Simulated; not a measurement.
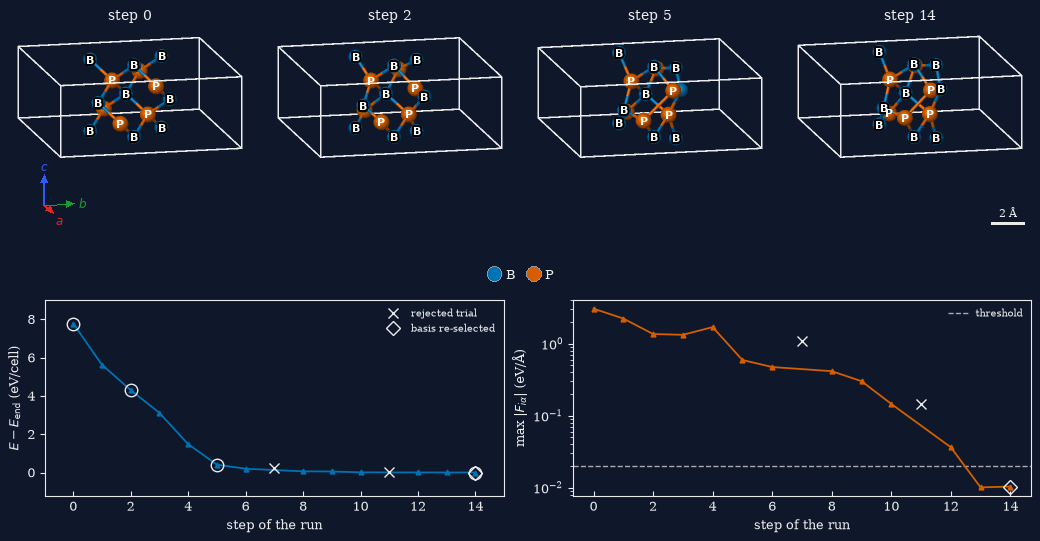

Frames of a relaxation of a wire of composition BP, marked on the history of the run. A ball-and-stick model of the cell of the calculation, with the vacuum cut short, seen slightly off an axis.

Case: wire along [0 0 1], 12 atoms a period.

Level of theory: DFT PBE, scalar-relativistic, plane waves, PAW.

Input file:
```yaml
crystal:
  lattice:
    - [13.5, 0.0, 0.0]
    - [0.0, 13.8, 0.0]
    - [0.0, 0.0, 4.5483038457]
  atoms:
    - { symbol: B, position: [0.584227849, 0.5, 0.0], spin: 0.3 }
    - { symbol: P, position: [0.331544302, 0.5823968088, 0.75], spin: 0.3 }
    - { symbol: P, position: [0.668455698, 0.5823968088, 0.75], spin: 0.3 }
    - { symbol: B, position: [0.584227849, 0.3352063824, 0.5], spin: 0.3 }
    - { symbol: B, position: [0.584227849, 0.6647936176, 0.5], spin: 0.3 }
    - { symbol: P, position: [0.331544302, 0.4176031912, 0.25], spin: 0.3 }
    - { symbol: P, position: [0.668455698, 0.4176031912, 0.25], spin: 0.3 }
    - { symbol: B, position: [0.415772151, 0.5, 0.5], spin: 0.3 }
    - { symbol: P, position: [0.5, 0.5823968088, 0.25], spin: 0.3 }
    - { symbol: B, position: [0.415772151, 0.3352063824, 0.0], spin: 0.3 }
    - { symbol: B, position: [0.415772151, 0.6647936176, 0.0], spin: 0.3 }
    - { symbol: P, position: [0.5, 0.4176031912, 0.75], spin: 0.3 }
basis:
  ecutwfc: 420
kpoints:
  mp_grid: { grid: [1, 1, 7] }
hamiltonian:
  xc: pbe
scf:
  occupations: { method: gaussian, width: 0.05 }
output:
  forces: true
  stress: true
  eigenvalues: true
  populations: true
  write_density: true
  write_potential: true
  elf: true
  volumetric_format: npy
magnetization:
  spin_polarized: true
relax:
  adjacent_minimum: "off"
  f_tol: 0.02
  max_steps: 45
  cell: { fix: [a, b, alpha, beta, gamma], stress_tol: 0.03 }
```

Launched with:
```bash
dft run input.yaml --threads 4 --pin off --max-ram 11264MiB --backend cpu --events-out ev --progress --plain --runs-dir out
```

Describe the path.

Answer. The largest moves relative to the centre of the atoms, 0.89 Å, are those of B4, B5, B10 and B11. Largest moves by element: B 0.89 Å, P 0.45 Å. Along the periodic axis the drawn cell goes c 4.548 → 4.625 Å (+1.7 %). Near-neighbour distances that change, for instance: B4–B10 3.216 → 1.737 Å, P2–P6 3.216 → 2.359 Å, B10–P12 1.969 → 1.852 Å, B1–P12 1.969 → 2.082 Å. Among the angles between lasting bonds that change: B4–P12–B10 109.5° → 145.6°, B1–P12–B10 109.5° → 81.8°, B1–P3–B5 109.5° → 85.5°. Over 11 accepted moves (14 points after the start) the energy falls by 7.775 eV per cell of the calculation. Largest force component: 3.1 eV/Å at the start, 0.01 eV/Å at the end. The line search rejected the trial steps at points 7, 11 of the run, counted from 0. At 1 point the geometry stayed and the basis and grid were re-selected for the new cell (energy shift of 2.2 meV per cell of the calculation at most each time). The program noted that the starting moments weren't kept. Energy changes below include the shifts from bases selected anew. From step 0 to 2: B atoms move most (0.39 Å), energy −3.470 eV per cell of the calculation. From step 2 to 5: B atoms move most (0.57 Å), energy −3.894 eV per cell of the calculation. From step 5 to 14: P atoms move most (0.21 Å), energy −0.411 eV per cell of the calculation.

```
step  E − E(0), meV/atom  largest force component, eV/Å                      note
   0                0.00                         3.0714                          
   1             -179.25                         2.2425                          
   2             -289.14                         1.3653                          
   3             -388.45                         1.3303                          
   4             -524.37                         1.7034                          
   5             -613.66                         0.5945                          
   6             -631.47                         0.4747                          
   7             -626.96                         1.0982                  rejected
   8             -642.80                         0.4154                          
   9             -643.55                         0.3018                          
  10             -647.21                         0.1457                          
  11             -647.05                         0.1431                  rejected
  12             -647.73                         0.0364                          
  13             -647.76                         0.0101                          
  14             -647.94                         0.0104  same geometry, new basis
```

Timing: the PBE cell relaxation behind this (12 atoms in its input) took 75 s of wall time on 4 threads of AMD EPYC 9R45 (Zen 5), with a peak memory of 1.3 GiB. The host was shared with other jobs. The program was a development build.
